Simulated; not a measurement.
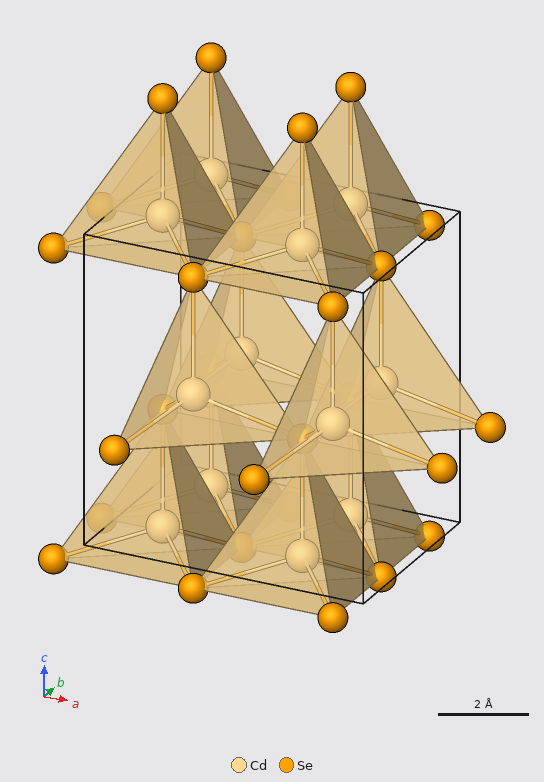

Fig. 1: The starting structure (polyhedral view of the cell of the calculation, seen slightly off an axis; polyhedra are completed across the faces of the cell).

## Molecular dynamics, with input and output: CdSe (part 1 of 2)

CdSe (P6₃mc, 16 atoms in the cell), computed with DFT, PBE, plane waves, PAW.

The structure derives from an entry of the Crystallography Open Database. The run did not end well. The geometry comes from this level: r2SCAN. It belongs to a series of runs on one base structure; here: nve at 600 K.

## Output
```
Warning: md: disabling space-group detection — thermal motion breaks the input geometry's symmetry, so no spatial operation reduces the k-mesh or symmetrises the density; time reversal is kept, so that k and −k are solved as one point where they differ and the mesh holds both, and exact exchange and, on two spinor components, a DFT+U term hold to it where the run has them: on two components no moment then forms, and a state that bears one, which a typed moment (crystal.atoms[].spin; refused beside efield: under a hybrid functional) reaches, can lie lower, under hf by electronvolts; crystal.symmetry.detect: false (a key that needs symmetry detection or time reversal refuses this as the deck is read) with time_reversal: false beside it drops time reversal too
Engine: dft, aarch64-unknown-linux-gnu
Pseudopotentials: kind: paw
Pseudopotential: Cd, paw, valence charge 20, recommended cutoff 420 eV (normal), Cd.paw
Pseudopotential: Se, paw, valence charge 16, recommended cutoff 420 eV (normal), Se.paw
Functional definition: PBE
  parameter kappa = 0.804
  parameter beta = 0.06672455060314922
  exchange = pbe_x(kappa = kappa, mu = beta*pi^2/3)
  correlation = pbe_c(beta = beta)
Crystal: 16 atoms, lattice volume = 461.894 Å³
Basis set: ecut = 420 eV, 9089 PW (Γ), exchange–correlation on 120×120×96 points (8 copies of the dense FFT grid, shifted against one another)
Bands: 173, of which v1, the nominal top of the filled ones, is band 144 counted from 1 (143 counted from 0)
Symmetry: 1 space group operations
k-points: 10 of 18 (time reversal used)
Non-local potential: Cd, projectors of the file, l = 0: 3, l = 1: 2, l = 2: 2, l = 3: 1
Non-local potential: Se, projectors of the file, l = 0: 2, l = 1: 2, l = 2: 3, l = 3: 1
PAW form: soft (Blöchl's): semilocal exchange-correlation on the pseudo side does not see the compensation charge
PAW one-centre angular grid: Cd, 590 points (default); XC on 64 Gauss nodes
PAW one-centre angular grid: Se, 590 points (default); XC on 64 Gauss nodes
Initial density: superposition of atomic densities (neutral atoms: chi_scale 0, normalization atom), corrected by the library's trained network
Initial wavefunctions: pseudopotential atomic-orbital guess
Functional: x = pbe(κ = 0.804, μ = 0.2195149727645171), c = pbe(β = 0.06672455060314922)
SCF iter   1: F=—  HF=-109798.264797 eV  |F-HF|=—  |Δ(HF+E_count)|=         —  Δρ=9.51e-4  dr2=8.48e-3  ethr=1.77e-3  ⟨swp⟩=5.2  Hψ=5635  notcnv=0  defer=66
preconditioner: auto → Resta (q_TF=auto, 2.522 Å⁻¹)  ε∞=4.1  [insulator: Δε(μ)=0.596 eV  Ē_g=11.780 eV  σ=0.052 eV  W_gap=0.99  n_scr=136 (ndim 8)  ℏωp=20.7 eV  f_vac=0.209  D(μ)=0.02/eV (n_scr^D=0)  ε∞_Penn≈4.1]
SCF iter   2: F=—  HF=-109798.268658 eV  |F-HF|=—  |Δ(HF+E_count)|=   3.86e-3  Δρ=4.99e-4  dr2=2.09e-3  ethr=2.94e-6  ⟨swp⟩=2.0  Hψ=2710  notcnv=0  defer=129
SCF iter   3: F=—  HF=-109798.268889 eV  |F-HF|=—  |Δ(HF+E_count)|=   2.31e-4  Δρ=1.90e-4  dr2=1.75e-4  ethr=7.26e-7  ⟨swp⟩=2.0  Hψ=2235  notcnv=0  defer=129
SCF iter   4: F=—  HF=-109798.269025 eV  |F-HF|=—  |Δ(HF+E_count)|=   1.36e-4  Δρ=9.11e-5  dr2=4.67e-5  ethr=6.09e-8  ⟨swp⟩=2.1  Hψ=2300  notcnv=0  defer=129
SCF iter   5: F=—  HF=-109798.269057 eV  |F-HF|=—  |Δ(HF+E_count)|=   3.20e-5  Δρ=2.94e-5  dr2=4.70e-6  ethr=1.62e-8  ⟨swp⟩=2.0  Hψ=2236  notcnv=0  defer=129
SCF iter   6: F=—  HF=-109798.269352 eV  |F-HF|=—  |Δ(HF+E_count)|=   2.95e-4  Δρ=9.20e-6  dr2=3.72e-7  ethr=1.63e-9  ⟨swp⟩=2.0  Hψ=2236  notcnv=0  defer=129
SCF iter   7: F=—  HF=-109798.269353 eV  |F-HF|=—  |Δ(HF+E_count)|=   9.10e-7  Δρ=3.48e-6  dr2=4.97e-8  ethr=1.29e-10  ⟨swp⟩=2.0  Hψ=2636  notcnv=0  defer=129
SCF iter   8: F=-109798.269353 eV  HF=-109798.269353 eV  |F-HF|=1.72e-8  |Δ(HF+E_count)|=   1.97e-8  Δρ=9.99e-7  dr2=6.58e-9  ethr=5.56e-12  ⟨swp⟩=4.0  Hψ=5553  notcnv=0
SCF 1 converged in 8 iterations: F = -109798.269353 eV  dr2 = 6.58e-9
  greatest PAW one-centre occupation: 1.000 electrons in one spin orbital (limit 2), on the Cd atom at site 13 (counted from 0), in its partial waves of l = 0
md step     0: t =     0.00 fs  T =   600.0 K  F+E_penalty+E_count = -109798.26935293 eV  E_kin = 1.163340 eV  conserved = -109797.10601294 eV  (8 SCF iters)
Initial density: handed on by an earlier stage of this run
Initial wavefunctions: those handed on with the density
iter 1 solved again at ethr=8.74e-7 eV; its pass at ethr=3.10e-3 eV (dr2=2.52e-3 eV) is discarded
SCF iter   1: F=—  HF=-109798.266792 eV  |F-HF|=—  |Δ(HF+E_count)|=         —  Δρ=8.61e-4  dr2=2.77e-3  ethr=8.74e-7  ⟨swp⟩=2.8  Hψ=8065  notcnv=0
preconditioner: auto → Resta (q_TF=auto, 2.522 Å⁻¹)  ε∞=4.1  [insulator: Δε(μ)=0.609 eV  Ē_g=11.775 eV  σ=0.052 eV  W_gap=0.99  n_scr=136 (ndim 8)  ℏωp=20.7 eV  f_vac=0.207  D(μ)=0.02/eV (n_scr^D=0)  ε∞_Penn≈4.1]
SCF iter   2: F=—  HF=-109798.265939 eV  |F-HF|=—  |Δ(HF+E_count)|=   8.54e-4  Δρ=3.74e-4  dr2=4.17e-4  ethr=8.74e-7  ⟨swp⟩=2.0  Hψ=2766  notcnv=0
SCF iter   3: F=—  HF=-109798.265825 eV  |F-HF|=—  |Δ(HF+E_count)|=   1.13e-4  Δρ=6.78e-5  dr2=1.70e-5  ethr=1.45e-7  ⟨swp⟩=2.0  Hψ=2800  notcnv=0
SCF iter   4: F=—  HF=-109798.266204 eV  |F-HF|=—  |Δ(HF+E_count)|=   3.78e-4  Δρ=2.25e-5  dr2=2.49e-6  ethr=5.90e-9  ⟨swp⟩=2.0  Hψ=3060  notcnv=0
SCF iter   5: F=—  HF=-109798.266204 eV  |F-HF|=—  |Δ(HF+E_count)|=   1.70e-7  Δρ=6.62e-6  dr2=3.41e-7  ethr=8.65e-10  ⟨swp⟩=2.0  Hψ=3150  notcnv=0
SCF iter   6: F=—  HF=-109798.266204 eV  |F-HF|=—  |Δ(HF+E_count)|=   1.41e-7  Δρ=2.53e-6  dr2=5.49e-8  ethr=1.18e-10  ⟨swp⟩=2.0  Hψ=2850  notcnv=0
SCF iter   7: F=-109798.266204 eV  HF=-109798.266204 eV  |F-HF|=2.40e-9  |Δ(HF+E_count)|=   4.26e-8  Δρ=1.33e-6  dr2=9.53e-9  ethr=5.56e-12  ⟨swp⟩=4.0  Hψ=5544  notcnv=0
SCF 2 converged in 7 iterations: F = -109798.266204 eV  dr2 = 9.53e-9
md step     1: t =     2.00 fs  T =   598.4 K  F+E_penalty+E_count = -109798.26620376 eV  E_kin = 1.160188 eV  conserved = -109797.10601540 eV  (7 SCF iters)
[... from here on the SCF iterations and repeated set-up lines of each step are left out, up to the last step ...]
SCF 3 converged in 7 iterations: F = -109798.256645 eV  dr2 = 9.66e-9
md step     2: t =     4.00 fs  T =   593.4 K  F+E_penalty+E_count = -109798.25664459 eV  E_kin = 1.150633 eV  conserved = -109797.10601157 eV  (7 SCF iters)
SCF 4 converged in 7 iterations: F = -109798.240756 eV  dr2 = 9.07e-9
md step     3: t =     6.00 fs  T =   585.3 K  F+E_penalty+E_count = -109798.24075620 eV  E_kin = 1.134755 eV  conserved = -109797.10600163 eV  (7 SCF iters)
SCF 5 converged in 7 iterations: F = -109798.218720 eV  dr2 = 9.56e-9
md step     4: t =     8.00 fs  T =   573.9 K  F+E_penalty+E_count = -109798.21872037 eV  E_kin = 1.112735 eV  conserved = -109797.10598553 eV  (7 SCF iters)
SCF 6 converged in 3 iterations: F = -109798.190820 eV  dr2 = 6.64e-9
md step     5: t =    10.00 fs  T =   559.5 K  F+E_penalty+E_count = -109798.19082007 eV  E_kin = 1.084857 eV  conserved = -109797.10596334 eV  (3 SCF iters)
SCF 7 converged in 3 iterations: F = -109798.157439 eV  dr2 = 2.52e-9
md step     6: t =    12.00 fs  T =   542.3 K  F+E_penalty+E_count = -109798.15743859 eV  E_kin = 1.051504 eV  conserved = -109797.10593492 eV  (3 SCF iters)
SCF 8 converged in 2 iterations: F = -109798.119058 eV  dr2 = 5.08e-9
md step     7: t =    14.00 fs  T =   522.5 K  F+E_penalty+E_count = -109798.11905755 eV  E_kin = 1.013157 eV  conserved = -109797.10590045 eV  (2 SCF iters)
SCF 9 converged in 2 iterations: F = -109798.076253 eV  dr2 = 8.95e-9
md step     8: t =    16.00 fs  T =   500.5 K  F+E_penalty+E_count = -109798.07625342 eV  E_kin = 0.970393 eV  conserved = -109797.10586040 eV  (2 SCF iters)
SCF 10 converged in 2 iterations: F = -109798.029692 eV  dr2 = 8.38e-9
md step     9: t =    18.00 fs  T =   476.5 K  F+E_penalty+E_count = -109798.02969231 eV  E_kin = 0.923877 eV  conserved = -109797.10581503 eV  (2 SCF iters)
SCF 11 converged in 7 iterations: F = -109797.980123 eV  dr2 = 7.15e-9
md step    10: t =    20.00 fs  T =   451.0 K  F+E_penalty+E_count = -109797.98012277 eV  E_kin = 0.874358 eV  conserved = -109797.10576493 eV  (7 SCF iters)
SCF 12 converged in 3 iterations: F = -109797.928366 eV  dr2 = 6.41e-9
md step    11: t =    22.00 fs  T =   424.3 K  F+E_penalty+E_count = -109797.92836616 eV  E_kin = 0.822655 eV  conserved = -109797.10571100 eV  (3 SCF iters)
SCF 13 converged in 3 iterations: F = -109797.875304 eV  dr2 = 1.97e-9
md step    12: t =    24.00 fs  T =   397.0 K  F+E_penalty+E_count = -109797.87530421 eV  E_kin = 0.769650 eV  conserved = -109797.10565398 eV  (3 SCF iters)
SCF 14 converged in 3 iterations: F = -109797.821864 eV  dr2 = 1.48e-9
md step    13: t =    26.00 fs  T =   369.4 K  F+E_penalty+E_count = -109797.82186367 eV  E_kin = 0.716269 eV  conserved = -109797.10559515 eV  (3 SCF iters)
SCF 15 converged in 2 iterations: F = -109797.768998 eV  dr2 = 8.99e-9
md step    14: t =    28.00 fs  T =   342.2 K  F+E_penalty+E_count = -109797.76899784 eV  E_kin = 0.663462 eV  conserved = -109797.10553604 eV  (2 SCF iters)
SCF iter   1: F=—  HF=-109797.717665 eV  |F-HF|=—  |Δ(HF+E_count)|=         —  Δρ=7.33e-6  dr2=1.29e-7  ethr=1.98e-10  ⟨swp⟩=4.1  Hψ=3520  notcnv=0  defer=148
automatic band count: iteration 1 solves 166 bands in place of 173: the levels show a gap, and the empty bands left out lie too high to hold charge; the band table lists the bands solved (type scf.n_extra_bands for more)
preconditioner: auto → Resta (q_TF=auto, 2.522 Å⁻¹)  ε∞=4.4  [insulator: Δε(μ)=0.553 eV  Ē_g=11.169 eV  σ=0.052 eV  W_gap=0.99  n_scr=136 (ndim 8)  ℏωp=20.7 eV  f_vac=0.207  D(μ)=0.03/eV (n_scr^D=0)  ε∞_Penn≈4.4]
SCF iter   2: F=—  HF=-109797.717665 eV  |F-HF|=—  |Δ(HF+E_count)|=   1.59e-8  Δρ=2.51e-6  dr2=2.27e-8  ethr=4.46e-11  ⟨swp⟩=2.0  Hψ=2935  notcnv=0  defer=148
SCF iter   3: F=-109797.717665 eV  HF=-109797.717665 eV  |F-HF|=6.02e-9  |Δ(HF+E_count)|=   6.23e-8  Δρ=6.51e-7  dr2=3.60e-9  ethr=5.56e-12  ⟨swp⟩=4.0  Hψ=4663  notcnv=0
SCF 16 converged in 3 iterations: F = -109797.717665 eV  dr2 = 3.60e-9
md step    15: t =    30.00 fs  T =   315.7 K  F+E_penalty+E_count = -109797.71766504 eV  E_kin = 0.612187 eV  conserved = -109797.10547788 eV  (3 SCF iters)
```

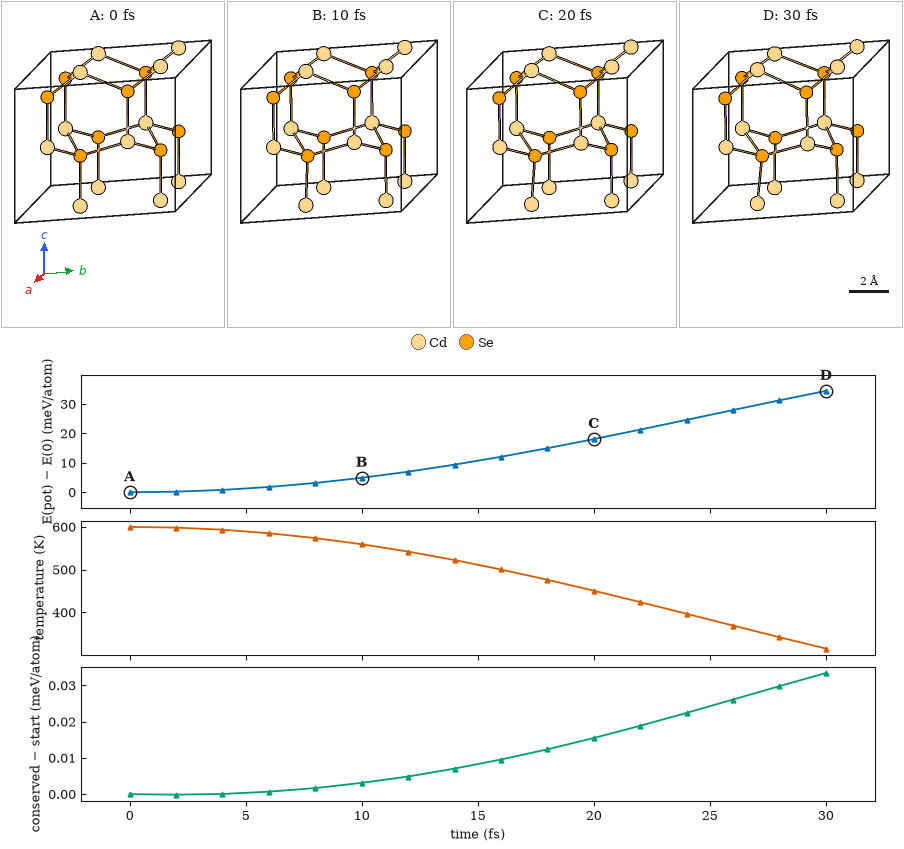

Fig. 2: Frames of the molecular dynamics (ball-and-stick, simulation cell, seen slightly off an axis) above the curves, on which the letters mark them. The trajectory kept here has 16 frames over 30 fs. The temperature starts at 600 K, ranges from 316 to 600 K and averages 410 K over the second half. The potential energy ends 34.5 meV/atom above its first value. The conserved quantity stays within 0.034 meV/atom. With the common drift removed, the root-mean-square displacement is 0.10 Å, and Se11 has moved furthest (0.20 Å).

```
Step cancelled. What follows is not a result of the run: it is the report of the last solve that finished, which converged after 3 SCF iterations.
Free energy (F): -109797.717665 eV
Harris-Foulkes:  -109797.717665 eV  (|F-HF|=6.02e-9)
Internal energy: -109797.717157 eV  (E = F + TS)
E sigma→0 (E₀):  -109797.717411 eV
Entropy (-TS):   -0.000508 eV (-0.032 meV/atom)
Fermi energy:    7.452236 eV
--- Per-component energies (eV) ---
  E_band       = -7211.976219
  E_kinetic    = 4988.810467
  E_local      = -51693.170269  (includes V_loc(G=0)·N_el)
  E_nonlocal   = -4498.218064
  E_hartree    = 24559.575606
  E_xc         = -2247.473752
  E_vxc        = -2558.205490  (∫ρ·V_xc dr)
  E_paw        = -47957.684373  (= ΣΔE_a)
  E_vpaw       = -2570.339925  (= ΣTr[D̂ρ^β])
  E_aug_tail   = -0.004663  (compensation charges beyond the density's cutoff)
  E_ewald      = -32949.552110
  E_smearing   = -0.000508  (= −TS)
  E_closure    = 0.000000  (closes the sum)
  Σ components = -109797.717665   (vs F -109797.717665, Δ=0.00e0)
```

Cost: the PBE dynamics run behind this (16 atoms in its input) was stopped at its time limit after 7.6 min of wall time on 4 threads of Arm Neoverse N1, with a peak memory of 2.3 GiB. The command was `dft run input.yaml --threads 4 --pin off --max-ram 3686MiB --backend cpu --events-out ev --progress --plain --runs-dir out`. The host was shared with other jobs. The program was a development build.
